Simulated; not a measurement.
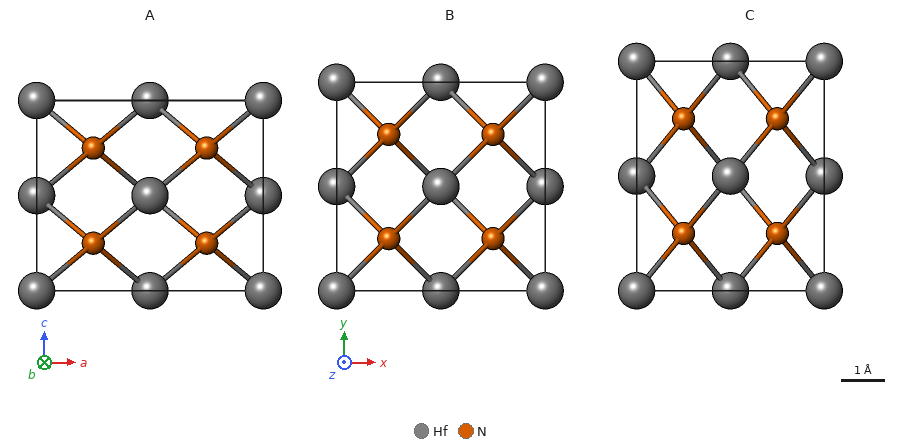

Solid HfN (F-43m): the cell is strained along x and oppositely along y, with the atoms kept at their fractional coordinates. x, y and z are the Cartesian axes of the input. Style: ball-and-stick. Shown: the conventional cell (4 times the calculation's cell), along the b axis. Lengths and directions refer to the drawn axes.

Computed with DFT LDA, scalar-relativistic, plane waves, PAW. Settings: plane-wave cutoff 420 eV; k-point mesh 16 × 16 × 16; occupations gaussian; smearing width 0.15 eV; no spin polarisation. Energies (free energies at the smearing named) are counted from the cell as listed in its source, which wasn't relaxed.

**Order these geometries by energy, lowest first.**

Lowest first: B (the strain 0.00, 0.0 meV/atom), A (the strain 0.0875, 97.8 meV/atom), C (the strain −0.10, 124.8 meV/atom). Over the whole scan: the lowest computed point lies at the strain 0.00 (0.0 meV/atom). At the ends of the scan the energy is 124.8 meV/atom (−0.10) and 124.8 meV/atom (0.10). The unrelaxed reference is under a pressure of −9.6 GPa. The distortion takes the space group from F-43m to F222. At the strain −0.10 the cell of the drawing goes a 4.910 → 4.419 Å, c 4.910 → 5.401 Å.

Cost: 9 of the runs behind this (LDA single point; inputs of 2 atoms) took 9.8 to 53 s of wall time each (median 37 s), on one thread of Intel Xeon at 2.7 GHz. Launch command: `dft run input.yaml --threads 1 --pin off --max-ram 2560MiB --backend cpu --events-out ev --progress --plain --runs-dir out`. The hosts were shared, so the times are rough. The program was a development build.
